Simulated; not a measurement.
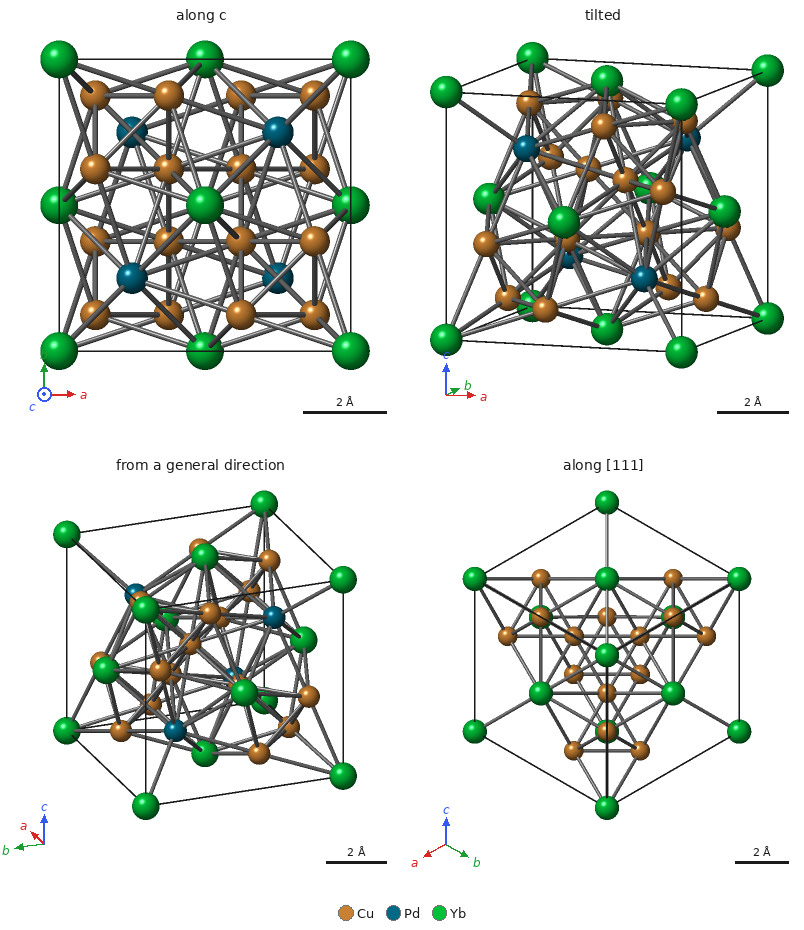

This ball-and-stick model is shown along the c axis, slightly off an axis, from a general direction and along [111]. Lines trace the edges of the conventional unit cell.

Cell parameters: a = 7.082 Å, b = 7.082 Å, c = 7.082 Å, α = 90.00°, β = 90.00°, γ = 90.00°.

Count the atoms and give the formula.

Answer. YbCu4Pd. The cell holds 4 Yb, 16 Cu, 4 Pd, counting shared atoms by their share.

Which Bravais lattice does it have?

Answer. Face-centred cubic.

What is the topology of the bonding, in broad terms?

Answer. The bonds build a three-dimensional framework.

The cell started as a structure listed in the Materials Project. The picture shows the end point of a geometry optimisation with DFT PBE, scalar-relativistic, plane waves, PAW.

The PBE cell relaxation behind this (6 atoms in its input) needed 18 s of wall time on 8 threads of AMD EPYC 7R43 (Zen 3), with a peak memory of 0.73 GiB. The host was shared, and the program was a development build.
